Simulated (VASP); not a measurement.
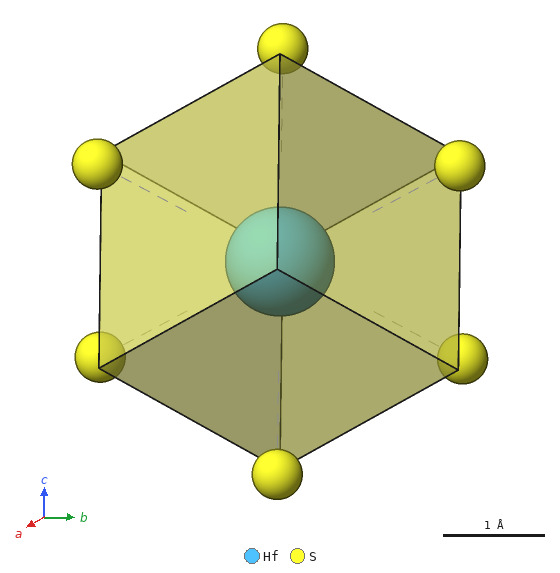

Voronoi cell (the region closer to this atom than to any other), computed from the atomic positions without radii. Central atom: Hf (1a) in HfS2; faces take the colour of the neighbour behind them. Origin: coordinates from a relaxation with VASP Kohn-Sham DFT of a periodic cell, optB86b-vdW, VASP PAW PBE potentials, recommended in VASP 6.6.1.

HfS2, space group P-3m1 (No. 164), a = 3.614 Å, b = 3.614 Å, c = 5.839 Å, α = 90.00°, β = 90.00°, γ = 120.00°

| site | Wyckoff | x | y | z |
| --- | --- | --- | --- | --- |
| Hf | 1a | 0.0000 | 0.0000 | 0.0000 |
| S | 2d | 0.3333 | 0.6667 | 0.2488 |

Which neighbours share a face with the central atom?

6 S (100 % of the solid angle).

How many faces does the cell have, and of which kinds?

6 faces, index ⟨0,6,0,0⟩: topologically a cube (six four-edged faces).

Cost: the optB86b-vdW cell relaxation behind this (3 atoms in its input) took 10 min (wall time) on one MPI rank of Intel Xeon 6975P-C (Granite Rapids). The command was `mpirun -np 1 vasp_std > vasp.out`. The host was shared with other jobs.
